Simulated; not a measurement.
```yaml
crystal:
  lattice:
    - [3.28373, 0.00000, 0.00000]
    - [0.00000, 34.85703, 0.00000]
    - [0.00000, 0.00000, 4.58576]
  atoms:
    - { symbol: P, position: [0.00000, 0.97026, 0.59215] }
    - { symbol: P, position: [0.00000, 0.02974, 0.40785] }
    - { symbol: P, position: [0.50000, 0.02974, 0.09215] }
    - { symbol: P, position: [0.50000, 0.97026, 0.90785] }
```

Space group Pmna; a structure from a database of computed crystals, not necessarily the ambient phase; changed on purpose from its base cell (strain -0.0100 x Voigt [0, 0, 1, 0, 0, 0], atoms carried along).

Level of theory: DFT r2SCAN, scalar-relativistic, plane waves, PAW.

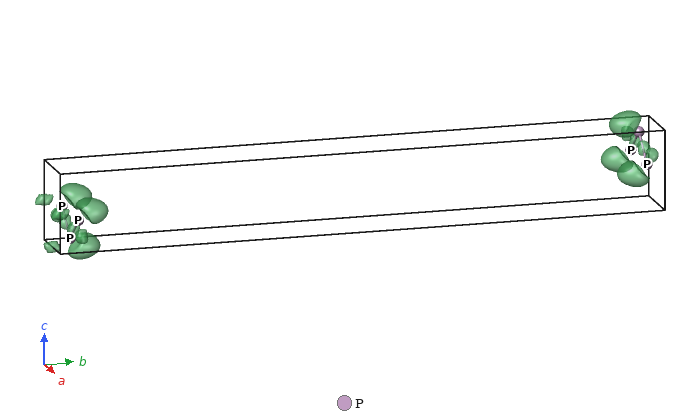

P. Isosurface of the electron localisation function at 0.85 (green), seen slightly off an axis. Only the valence region is drawn (cores and ρ < 0.01 e/Å³ removed). Sticks mark near contacts.

Core electrons are frozen (PAW), and the valence fields are smoothed inside the atomic spheres.

> What do the ELF domains correspond to?

The surface consists of six regions between bonded P–P atoms (shared pairs) and four lobes on P, pointing away from the bonds (lone pairs), counted in one cell of 4 atoms. Any copies at cell faces, edges or corners count once. Profiles from the grid: P–P (2.19 Å): the ELF peaks at about 0.90 between the atoms: localised, covalent bonding. P–P (2.24 Å): the ELF peaks at about 0.90 between the atoms: a shared electron pair.

> Does the calculation give a band gap?

It is gapped, with a Kohn–Sham gap of 1.0 eV at the computed k-points (the band edges may lie off the mesh, which would make the gap smaller).

Run time: the r2SCAN single point behind this (4 atoms in its input) needed 33 s of wall time on one thread of Arm Neoverse V1, with a peak memory of 1.5 GiB. Launch command: `dft run input.yaml --threads 1 --pin off --max-ram 2560MiB --backend cpu --events-out ev --progress --plain --runs-dir out`. The host was shared, so the time is rough. The program was a development build.
